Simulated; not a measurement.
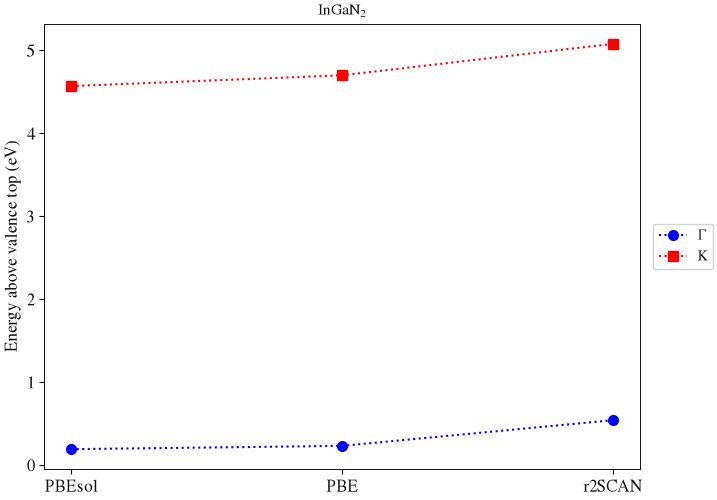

Lowest conduction level at each named k point, counted from the valence-band top at Γ, by several methods on one cell of InGaN2, space group P3m1, 4 atoms in the cell; a = 3.399 Å, c = 5.552 Å (hexagonal axes). All runs are without spin-orbit coupling and carry no moments.

Q: Does r2SCAN shift these levels rigidly from PBE?

A: The shifts are +0.31 eV at Γ and +0.38 eV at K: a spread of 0.07 eV on a mean of 0.34 eV, so one shift describes them only roughly.

Q: How do the methods rank at Γ?

A: From low to high: PBEsol 0.19, PBE 0.23, r2SCAN 0.54 eV.

Q: Do the methods agree on which of these conduction levels is lowest?

A: Yes: all put it at Γ.

```
method  program  Γ (eV)  K (eV)
PBEsol  unnamed    0.19    4.57
   PBE  unnamed    0.23    4.70
r2SCAN  unnamed    0.54    5.08
```

Settings. PBEsol: built-in PAW, 9×9×5 k mesh, 420 eV cutoff, Fermi-Dirac smearing of 0.05 eV. PBE: built-in PAW, 9×9×5 k mesh, 420 eV cutoff, Fermi-Dirac smearing of 0.05 eV. r2SCAN: built-in PAW, 9×9×5 k mesh, 500 eV cutoff, Fermi-Dirac smearing of 0.05 eV.

These are three of the 4 methods that were run on this cell. LDA, GGA and most meta-GGA functionals understate gaps. The cell comes from a database of computed structures, and whether it is the stable form of this composition wasn't checked. PBEsol and r2SCAN: the PAW data sets were made with another functional.

Wall time of the runs with 4 atoms in the input: PBE single point, 2.6 s on 2 threads of AMD EPYC 7B13 (Zen 3); PBEsol single point, 6.8 s on one thread of Intel Xeon at 2.3 GHz; r2SCAN band structure, 7.7 s on 2 threads of Intel Xeon 6975P-C (Granite Rapids). Each time covers all that its run computed. The hosts were shared, and the program was a development build.
